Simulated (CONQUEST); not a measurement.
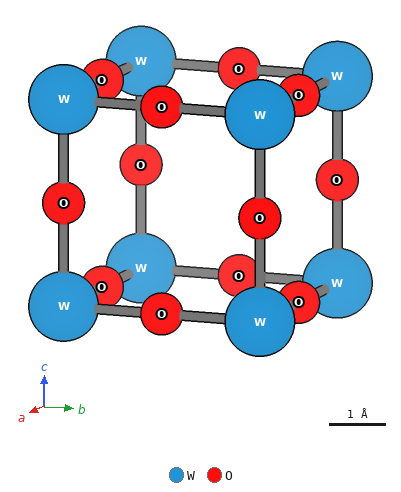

**Figure 1.** The structure (ball-and-stick view of the cell of the calculation, seen slightly off an axis). Near neighbours in the crystal (not all of them lie inside the picture): W has 6 O at 1.90 Å; O has 2 W at 1.90 Å.

## Run report: WO$_{3}$, density-of-states run

- system: WO$_{3}$ (Pm-3m, 4 atoms in the cell)
- method: Kohn-Sham DFT of a periodic cell, PBEsol, PseudoDojo NC PBEsol, no spin polarisation (CONQUEST 1.3)

The structure derives from a Materials Project entry.

## Input file
```
IO.Title WO3
IO.Coordinates coords.dat
IO.FractionalAtomicCoords T
IO.Iprint 2
IO.Iprint_init 1
General.NumberOfSpecies 2
General.PseudopotentialType hamann
AtomMove.TypeOfRun static
AtomMove.FullStress T
Grid.GridCutoff 120
DM.SolutionMethod diagon
Diag.MPMesh T
Diag.GammaCentred T
Diag.MPMeshX 6
Diag.MPMeshY 6
Diag.MPMeshZ 6
Diag.kT 0.00183747
minE.SCTolerance 1e-6
Diag.SmearingType 1
Diag.MPOrder 1
SC.MaxIters 100
IO.AtomChargeOutput T
IO.writeDOS T
IO.write_proj_DOS T
%block ChemicalSpeciesLabel
1 183.850 W
2 16.000 O
%endblock
```

Command:
```bash
Conquest, then PostProcessCQ with the Process lines added to Conquest_input
```

## The program's output
```
Simulation cell dimensions:     7.1927 a0 x     7.1927 a0 x     7.1927 a0

      Atomic coordinates (a0)
         Atom         X         Y         Z  Species
            1    0.0000    0.0000    0.0000        1
            2    0.0000    0.0000    3.5963        2
            3    0.0000    3.5963    0.0000        2
            4    3.5963    0.0000    0.0000        2

         Monkhorst-Pack mesh:   6 x   6 x   6 gamma-centred
        This calculation includes non-local pseudopotentials,
         with a maximum core radius of      7.87260436

    Job title: WO3
    Job to be run: static calculation

    Ground state search:
      Support functions represented with PAO basis
      1:1 PAO to SF mapping
      Non-spin-polarised electrons
      Solving for the K matrix using diagonalisation
      Using order  1 Methfessel-Paxton smearing

    Integration grid size:     36 x   36 x   36

    Integration grid spacing:  0.200 a0 x 0.200 a0 x 0.200 a0

    Number of species:  2
    --------------------------------------------------------
    |   #  mass (au)  Charge (e)  SF Rad (a0)  NSF  Label  |
    --------------------------------------------------------
    |   1    183.850      14.000        8.192   19  W      |
    |   2     16.000       6.000        5.195   13  O      |
    --------------------------------------------------------
          SCF tolerance:                 0.00000100
          SCF iterations:               100

    LibXC version:  6. 2. 2
    Using the GGA functional Perdew, Burke & Ernzerhof SOL
    Using the GGA functional Perdew, Burke & Ernzerhof SOL

           radial cut-off to be used is taken to be max PAO cut-off radius for this species:    7.872604

           greatest ang. mom. for making density from PAOs:  2

           radial cut-off to be used is taken to be max PAO cut-off radius for this species:    4.856058

           greatest ang. mom. for making density from PAOs:  2
    Minimum blocs/proc is      729. Maximum blocs/proc is      729
    set_atom_dens: In set_atomic_density, electrons :      32.000000000000
 matrix_size & matrix_size_padH =           58          58

    Screened ion int: energy:     -92.604817318165 Ha

    new_SC_potl: Starting.  Tolerance:  0.10000E-05

    PulayMixSC: Starting Pulay mixing, A_up =  0.500 A_dn =  0.500
    PulayMixSC: Spin non-polarised calculation.
          Harris-Foulkes Energy            :      -125.484131581348990 Ha
          GroundState Energy (kT --> 0)    :      -125.484125485072369 Ha
          Free Energy (E-TS)               :      -125.484122436934058 Ha
          DFT Total Energy                 :      -124.819759994867951 Ha
          Total number of electrons        :        32.000000000001144
    PulayMixSC: Pulay iteration     1 residual:              0.11811E-01
          Harris-Foulkes Energy            :      -125.440668008534473 Ha
          GroundState Energy (kT --> 0)    :      -125.440664097793743 Ha
          Free Energy (E-TS)               :      -125.440662142423378 Ha
          DFT Total Energy                 :      -124.676157066468448 Ha
          Total number of electrons        :        32.000000153286905
    PulayMixSC: Pulay iteration     2 residual:              0.12831E-01
          Harris-Foulkes Energy            :      -125.287777445981277 Ha
          GroundState Energy (kT --> 0)    :      -125.287771262162380 Ha
          Free Energy (E-TS)               :      -125.287768170252917 Ha
          DFT Total Energy                 :      -125.266977990382543 Ha
          Total number of electrons        :        32.000000060173114
    PulayMixSC: Pulay iteration     3 residual:              0.19942E-02
          Harris-Foulkes Energy            :      -125.282095314425618 Ha
          GroundState Energy (kT --> 0)    :      -125.282089124821255 Ha
          Free Energy (E-TS)               :      -125.282086030019073 Ha
          DFT Total Energy                 :      -125.281737168123271 Ha
          Total number of electrons        :        32.000000310790519
    PulayMixSC: Pulay iteration     4 residual:              0.69000E-03
          Harris-Foulkes Energy            :      -125.282094722951598 Ha
          GroundState Energy (kT --> 0)    :      -125.282088533363719 Ha
          Free Energy (E-TS)               :      -125.282085438569766 Ha
          DFT Total Energy                 :      -125.281491938927246 Ha
          Total number of electrons        :        32.000000398609465
    PulayMixSC: Pulay iteration     5 residual:              0.29170E-03
          Harris-Foulkes Energy            :      -125.281928526682663 Ha
          GroundState Energy (kT --> 0)    :      -125.281922344800989 Ha
          Free Energy (E-TS)               :      -125.281919253860153 Ha
          DFT Total Energy                 :      -125.281928051807640 Ha
          Total number of electrons        :        32.000000250729045
    PulayMixSC: Pulay iteration     6 residual:              0.11225E-04
          Harris-Foulkes Energy            :      -125.281928796875476 Ha
          GroundState Energy (kT --> 0)    :      -125.281922614201065 Ha
          Free Energy (E-TS)               :      -125.281919522863859 Ha
          DFT Total Energy                 :      -125.281928083213103 Ha
          Total number of electrons        :        31.999999789842075
    PulayMixSC: Pulay iteration     7 residual:              0.10780E-04
          Harris-Foulkes Energy            :      -125.281928158632240 Ha
          GroundState Energy (kT --> 0)    :      -125.281921977582570 Ha
          Free Energy (E-TS)               :      -125.281918887057728 Ha
          DFT Total Energy                 :      -125.281928157426620 Ha
          Total number of electrons        :        32.000000158280010
    PulayMixSC: Pulay iteration     8 residual:              0.45351E-06
    PulayMixSC: Reached SCF tolerance of  0.45351E-06 after      8 iterations
      | Number of electrons      =        32.000000
      |* band energy as 2Tr[K.H] =       -29.106927207149599 Ha
      |  screened ion-ion energy =       -92.604817318164521 Ha
      |  Ha correction           =        -0.016056035297428 Ha
      |  XC correction           =        -3.554109611813135 Ha
      | GS Energy with kT -> 0   =      -125.281921977582570 Ha
      | Free Energy as E-TS      =      -125.281918887057728 Ha
      |* Harris-Foulkes energy   =      -125.281928158632240 Ha
      |* DFT total energy        =      -125.281928157426620 Ha
      |  estimated accuracy      =        -0.000000001205620 Ha
    get_E_and_F: Change in energy during last step of electronic optimisation:  0.63824E-06

    BIBLIOGRAPHY: Please consider citing the following references in the conquest.bib file

    CONQUEST:         Bowler2002pt, Miyazaki2004, Nakata2020
    Basis:            Bowler2019
    DM:               Bowler:2006xr
    Pseudopotentials: Hamann2013, Bowler2019
    XC references from LibXC:
```

## File coords.dat
```
    7.1926845517     0.0000000000     0.0000000000
    0.0000000000     7.1926845517     0.0000000000
    0.0000000000     0.0000000000     7.1926845517
4
  0.0000000000   0.0000000000   0.0000000000 1 T T T
  0.0000000000   0.0000000000   0.5000000000 2 T T T
  0.0000000000   0.5000000000   0.0000000000 2 T T T
  0.5000000000   0.0000000000   0.0000000000 2 T T T
```

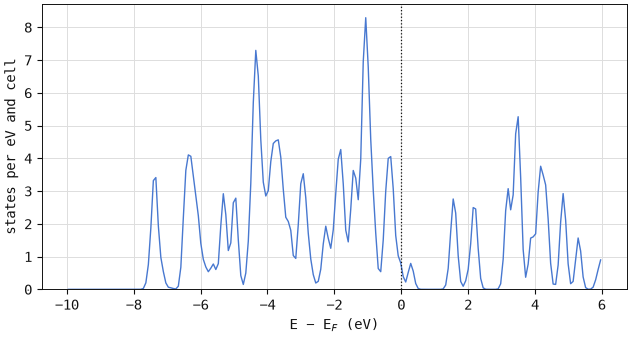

**Figure 2.** Density of states from the levels on the mesh of the run, whose fine structure reflects that mesh, with energies from the Fermi level of the run. At the top of the window the curve may fall because the computed bands end.

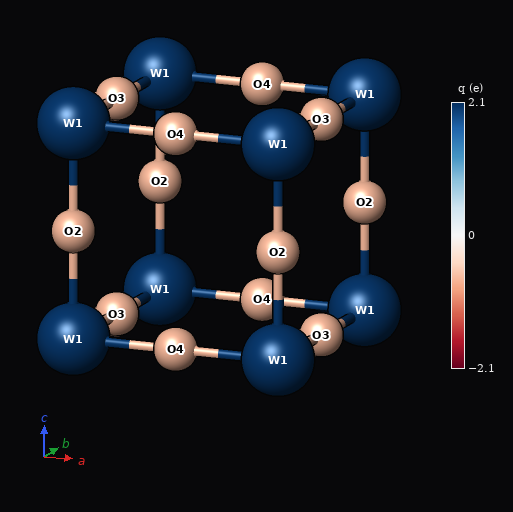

**Figure 3.** Mulliken charges, as the colour of each atom (ball-and-stick view of the cell of the calculation, seen slightly off an axis; atoms are numbered from 1 in the order of the input). By element: W +2.03 and O −0.68 e.

## Key numbers

- outcome: converged
- space group (tolerance 0.01 Å): Pm-3m (221)
- electrons treated: 32
- free energy: −3409.0947 eV
- Fermi energy of the self-consistent step: −7.554 eV
- gap on the k-point mesh: 0.30 eV
- hardware: 1 thread of Intel Xeon @ 2.50GHz (Skylake/Cascade Lake), 16 GiB of memory available, shared host
- wall time: 98 s
- peak memory: 0.33 GiB

## Notes

Spin–orbit coupling is left out, which matters for W.
